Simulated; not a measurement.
Single-point calculation, with input and output: IrO2

The run: single-point calculation of IrO2 (P4₂/mnm, 6 atoms in the cell). Method and program: DFT, PBE, plane waves, PAW, spin-polarised.

The structure derives from an entry of the Crystallography Open Database. Some settings of this run were made unusual or wrong on purpose.

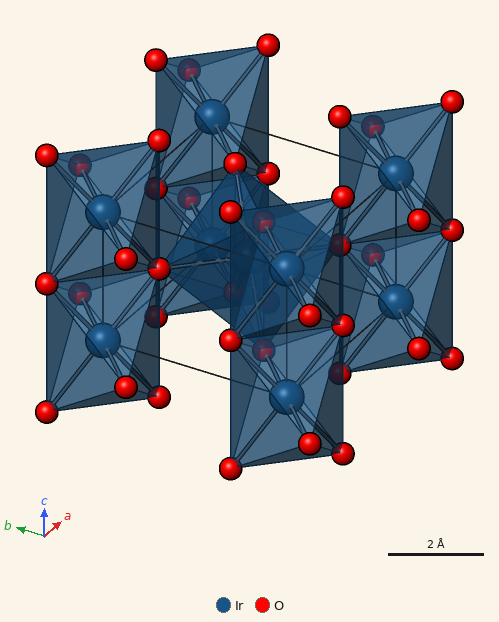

Figure 1. The input geometry (polyhedral view of the cell of the calculation, seen at an oblique angle; polyhedra are completed across the faces of the cell). An atom can appear more than once, as a periodic image.

## Input
```yaml
crystal:
  lattice:
    - [4.5296719225, 0.0, 0.0]
    - [0.0, 4.5296719225, 0.0]
    - [0.0, 0.0, 3.1787654013]
  atoms:
    - { symbol: Ir, position: [0.0, 0.0, 0.0], spin: 1.0 }
    - { symbol: Ir, position: [0.5, 0.5, 0.5], spin: 1.0 }
    - { symbol: O, position: [0.3082739756, 0.3082739756, 0.0] }
    - { symbol: O, position: [0.1917260244, 0.8082739756, 0.5] }
    - { symbol: O, position: [0.6917260244, 0.6917260244, 0.0] }
    - { symbol: O, position: [0.8082739756, 0.1917260244, 0.5] }
basis:
  ecutwfc: 420
  ecutrho_ratio: 4
kpoints:
  mp_grid: { grid: [1, 1, 1] }
hamiltonian:
  xc: pbe
scf:
  occupations: { method: gaussian, width: 0.05 }
  max_iter: 50
output:
  forces: true
  stress: true
magnetization:
  spin_polarized: true
```

Launch command:
```bash
dft run input.yaml --threads 4 --pin off --max-ram 7168MiB --backend cpu --events-out ev --progress --plain --runs-dir out
```

## What the program printed
```
Engine: dft, aarch64-unknown-linux-gnu
Pseudopotentials: kind: paw
Pseudopotential: Ir, paw, valence charge 17, recommended cutoff 420 eV (normal), Ir.paw
Pseudopotential: O, paw, valence charge 6, recommended cutoff 420 eV (normal), O.paw
Functional definition: PBE
  parameter kappa = 0.804
  parameter beta = 0.06672455060314922
  exchange = pbe_x(kappa = kappa, mu = beta*pi^2/3)
  correlation = pbe_c(beta = beta)
Crystal: 6 atoms, lattice volume = 65.222 Å³
Basis set: ecut = 420 eV, 1251 PW (Γ), exchange–correlation on 64×64×48 points (8 copies of the dense FFT grid, shifted against one another)
Bands: 36, of which v1, the nominal top of the filled ones, is band 29 counted from 1 (28 counted from 0)
Symmetry: 16 space group operations
Space group: P42/mnm (ITA 136), of the structure as read, at distance tolerance 4.0e-5 Å
Magnetic group: BNS 136.495 (UNI 1155), of the structure as read, at distance tolerance 4.0e-5 Å
k-points: 1
Non-local potential: Ir, projectors of the file, l = 0: 3, l = 1: 2, l = 2: 2, l = 3: 1
Non-local potential: O, projectors of the file, l = 0: 2, l = 1: 2, l = 2: 1
PAW form: soft (Blöchl's): semilocal exchange-correlation on the pseudo side does not see the compensation charge
PAW one-centre angular grid: Ir, 590 points (default); XC on 64 Gauss nodes
PAW one-centre angular grid: O, 110 points (default); XC on 64 Gauss nodes
Initial density: superposition of atomic densities (chi_scale 0.1, normalization cell, long waves kept (reshape's long-wave potential 0.00 eV rms))
Starting moments: Σ|m| = 2 μB on 2 of 6 sites
Initial wavefunctions: pseudopotential atomic-orbital guess
Functional: x = pbe(κ = 0.804, μ = 0.2195149727645171), c = pbe(β = 0.06672455060314922)
iter 1 solved again at ethr=2.90e-3 eV; its pass at ethr=3.10e-3 eV (dr2=1.68e0 eV) is discarded
SCF iter   1: F=—  HF=-26135.802163 eV  |F-HF|=—  |Δ(HF+E_count)|=         —  Δρ=5.71e-2 (↑5.16e-2 ↓5.71e-2)  dr2=1.69e0  dr2_m=5.79e-1  M=0.000 μB ∫|m|=0.124 μB  β_m=0.30  ethr=2.90e-3  ⟨swp⟩=1.0  Hψ=328  notcnv=0
Mixer restart at iter 1: flushing history
preconditioner: auto → Resta (q_TF=auto, 2.675 Å⁻¹)  ε∞=7.8  [insulator: Δε(μ)=2.244 eV  Ē_g=11.436 eV  σ=0.050 eV  W_gap=1.00  n_scr=18 (ndim 8)  ℏωp=29.8 eV  f_vac=0.000  D(μ)=0.00/eV (n_scr^D=0)  ε∞_Penn≈7.8]
spin=Collinear: Resta preconditioning applied to the charge; magnetization (m = ρ↑ − ρ↓) channel mixes plain (no charge-response kernel on spin).
SCF iter   2: F=—  HF=-26136.004545 eV  |F-HF|=—  |Δ(HF+E_count)|=   2.02e-1  Δρ=4.13e-2 (↑3.64e-2 ↓4.13e-2)  dr2=8.59e-1  dr2_m=2.88e-1  M=0.000 μB ∫|m|=0.095 μB  β_m=0.64  ethr=2.90e-3  ⟨swp⟩=2.0  Hψ=82  notcnv=0
SCF iter   3: F=—  HF=-26136.336975 eV  |F-HF|=—  |Δ(HF+E_count)|=   3.32e-1  Δρ=4.75e-3 (↑4.68e-3 ↓4.75e-3)  dr2=4.53e-2  dr2_m=1.09e-3  M=0.000 μB ∫|m|=0.015 μB  β_m=0.68  ethr=1.48e-3  ⟨swp⟩=2.5  Hψ=133  notcnv=0  defer=1
SCF iter   4: F=—  HF=-26136.346693 eV  |F-HF|=—  |Δ(HF+E_count)|=   9.72e-3  Δρ=1.83e-3 (↑1.83e-3 ↓1.80e-3)  dr2=8.51e-3  dr2_m=1.99e-4  M=0.000 μB ∫|m|=0.003 μB  β_m=0.84  ethr=7.82e-5  ⟨swp⟩=3.0  Hψ=127  notcnv=0  defer=2
SCF iter   5: F=—  HF=-26136.353713 eV  |F-HF|=—  |Δ(HF+E_count)|=   7.02e-3  Δρ=3.52e-4 (↑3.21e-4 ↓3.52e-4)  dr2=2.19e-4  dr2_m=3.13e-6  M=0.000 μB ∫|m|=0.001 μB  β_m=0.92  ethr=1.47e-5  ⟨swp⟩=2.0  Hψ=124  notcnv=0  defer=2
SCF iter   6: F=—  HF=-26136.354088 eV  |F-HF|=—  |Δ(HF+E_count)|=   3.76e-4  Δρ=8.22e-5 (↑8.04e-5 ↓8.22e-5)  dr2=1.60e-5  dr2_m=1.60e-7  M=0.000 μB ∫|m|=0.000 μB  β_m=0.96  ethr=3.78e-7  ⟨swp⟩=2.0  Hψ=114  notcnv=0  defer=2
SCF iter   7: F=—  HF=-26136.354027 eV  |F-HF|=—  |Δ(HF+E_count)|=   6.08e-5  Δρ=2.08e-5 (↑1.97e-5 ↓2.08e-5)  dr2=1.12e-6  dr2_m=1.44e-9  M=0.000 μB ∫|m|=0.000 μB  β_m=0.98  ethr=2.75e-8  ⟨swp⟩=2.0  Hψ=114  notcnv=0  defer=2
SCF iter   8: F=—  HF=-26136.354029 eV  |F-HF|=—  |Δ(HF+E_count)|=   1.33e-6  Δρ=4.27e-6 (↑4.27e-6 ↓4.01e-6)  dr2=3.85e-8  dr2_m=9.27e-11  M=0.000 μB ∫|m|=0.000 μB  β_m=0.99  ethr=1.94e-9  ⟨swp⟩=2.0  Hψ=114  notcnv=0  defer=2
SCF iter   9: F=-26136.354029 eV  HF=-26136.354029 eV  |F-HF|=2.44e-9  |Δ(HF+E_count)|=   7.78e-8  Δρ=1.65e-6 (↑1.65e-6 ↓1.49e-6)  dr2=5.57e-9  dr2_m=1.61e-11  M=0.000 μB ∫|m|=0.000 μB  ethr=6.63e-11  ⟨swp⟩=2.0  Hψ=249  notcnv=0
SCF 1 converged in 9 iterations: F = -26136.354029 eV  dr2 = 5.57e-9
  greatest PAW one-centre occupation: 1.000 electrons in one spin orbital (limit 2), on the Ir atom at site 1 (counted from 0), in its partial waves of l = 0
```

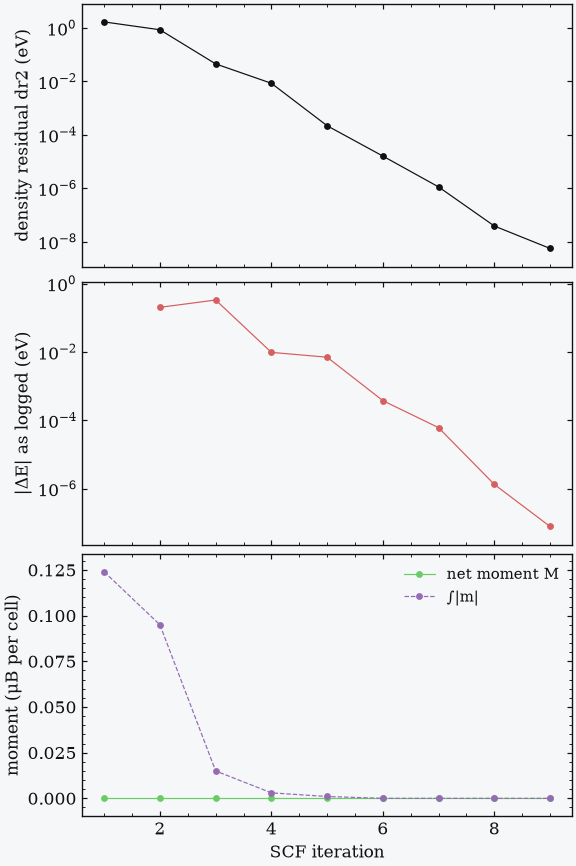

Figure 2. Convergence of the self-consistent field: density residual dr2, size of the energy change and magnetic moment against the SCF iteration. The residual falls at every step. The net moment stays at 0.0 μB per cell, and ∫|m| falls to zero.

```
iteration 9: the least curvature of the free energy that was read at this close is 0.638 (0.638 in the run's own bands): not negative
WARN: the starting moments were not kept: the SCF closed with an absolute magnetisation of 3.1e-6 μB, where they sum to 2 μB in size (2 sites). That is at most 0.1 of that sum. Measured as dr2_m measures the in/out step, that magnetisation stands 1.9e-12 eV from none, at or under the dr2_threshold of 1.0e-7 eV: it is no larger than a step whose dr2_m would equal this threshold. The system may hold no moment; this SCF shows only that its start led to no more than that. To try another start: raise the starting moments (crystal.atoms[].spin, magnetization.per_species, magnetization.initial_magnetization, or on a non-collinear deck that types none of these the spinor_matrix: blocks that start its atoms; where the total moment is fixed, keep their sum and leave initial_magnetization as it is; typed ones take the place of any that the run laid by itself, positive ones on a crystal's lanthanoids without a Hubbard term where scf.initial_density.shell_occupations: [] is typed) or, if the notice of its spin-set hold's release reads "site moments contracting" or "site moments show no strong build", lengthen the hold (scf.mixing.spin_hold: { on: { confirm: 4 } }). Each may lead to a state that holds a moment. A second SCF, from the converged charge density, with the starting moments and any scf.initial_density.shell_occupations laid on it anew, would have followed, and was not run: the deck does not ask for one (magnetization.retry_lost_moments is false, the default). To let it run, set magnetization.retry_lost_moments: true and run the deck again, where that key's refused combinations let it; where memory then withholds it, that run's warning says so.
SCF converged after 9 iterations
Magnetization: 0.0000 μB (29.0000 up, 29.0000 down)
Absolute magnetization: 0.0000 μB (∫|ρ↑−ρ↓|, with the PAW one-centre terms)
Spin contamination: 0.0000 ħ² per cell (⟨S²⟩ above its minimum at these occupations)
Per-site moments (μB) at R_I (Å): [(1.5027434899220315e-7, 0.8145965413667229), (1.50274349038861e-7, 0.8145965413667229), (-3.470660073552114e-7, 0.8145965413667229), (-3.4706600741262577e-7, 0.8145965413667229), (-3.4706600736986426e-7, 0.8145965413667229), (-3.470660074354023e-7, 0.8145965413667229)]
Free energy (F): -26136.354029 eV
Harris-Foulkes:  -26136.354029 eV  (|F-HF|=2.44e-9)
Internal energy: -26136.354029 eV  (E = F + TS)
E sigma→0 (E₀):  -26136.354029 eV
Fermi energy:    13.393915 eV
--- Per-component energies (eV) ---
  E_band       = -475.811183
  E_kinetic    = 1937.856668
  E_local      = -4508.143809  (includes V_loc(G=0)·N_el)
  E_nonlocal   = 336.553831
  E_hartree    = 1664.624797
  E_xc         = -823.695927
  E_vxc        = -967.192861  (∫ρ·V_xc dr)
  E_paw        = -19077.918505  (= ΣΔE_a)
  E_vpaw       = -604.146876  (= ΣTr[D̂ρ^β])
  E_aug_tail   = 0.010323  (compensation charges beyond the density's cutoff)
  E_ewald      = -5665.641407
  E_smearing   = -0.000000  (= −TS)
  E_closure    = 0.000000  (closes the sum)
  Σ components = -26136.354029   (vs F -26136.354029, Δ=0.00e0)
--- Forces (eV/Å), atoms counted from 1 ---
  atom   1  Ir     0.00000000    -0.00000000     0.00000000
  atom   2  Ir     0.00000000     0.00000000     0.00000000
  atom   3  O     -0.32100240    -0.32100240     0.00000000
  atom   4  O      0.32100240    -0.32100240     0.00000000
  atom   5  O      0.32100240     0.32100240     0.00000000
  atom   6  O     -0.32100240     0.32100240     0.00000000
  max |Σ_I F_I| component: 2.22e-16 eV/Å
--- Stress (GPa, compression-positive) ---
       -9.718941       0.000000       0.000000
        0.000000      -9.718941       0.000000
        0.000000       0.000000     -34.259824
  P = ⅓ Tr σ = -17.8992 GPa (-178.992 kbar)
--- Band table (eV) ---
  k-point 0 ↑: bands = ["-79.6314", "-79.6300", "-36.6023", "-36.6023", "-36.4013", "-36.4013", "-36.3039", "-36.2896", "-6.6764", "-5.4760", "-4.4324", "-4.4324", "4.6076", "4.8357", "6.3936", "6.3936", "6.4245", "9.2863", "9.5701", "9.5701", "10.8563", "11.2971", "11.4832", "11.5467", "11.5467", "11.6207", "11.6207", "11.7872", "12.1333", "14.6545", "15.1837", "18.2365", "18.2365", "18.3100", "19.7717", "22.6330"]
  k-point 0 ↓: bands = ["-79.6314", "-79.6300", "-36.6023", "-36.6023", "-36.4013", "-36.4013", "-36.3039", "-36.2896", "-6.6764", "-5.4760", "-4.4324", "-4.4324", "4.6076", "4.8357", "6.3936", "6.3936", "6.4245", "9.2863", "9.5701", "9.5701", "10.8563", "11.2971", "11.4832", "11.5467", "11.5467", "11.6207", "11.6207", "11.7872", "12.1333", "14.6545", "15.1837", "18.2365", "18.2365", "18.3100", "19.7717", "22.6330"]
```

## Outcome

- outcome: converged
- space group (tolerance 0.01 Å): P4₂/mnm (136)
- electrons treated: 58
- free energy: −26136.3540 eV
- Fermi energy: 13.394 eV
- gap on the k-point mesh: 2.52 eV
- net moment of the cell: 0.00 μB
- integrated absolute moment: 0.00 μB
- pressure: −17.90 GPa
- largest force (length of the vector): 0.454 eV/Å
- hardware: 4 threads of Arm Neoverse V2, 24 GiB of memory available, shared host
- wall time: 0.65 s (CPU time 1.8 s)
- peak memory: 0.29 GiB

## Diagnosis

A setting was made wrong on purpose: one k-point for a small cell (`kpoints.mp_grid.grid`). One point cannot sample the zone of a small cell. The run converged all the same; its numbers are those of the faulty input and shouldn't be used. The program warns: some starting moments were not kept. So coarse a mesh can miss the band edges, so the true gap of this method can be much smaller, or zero.
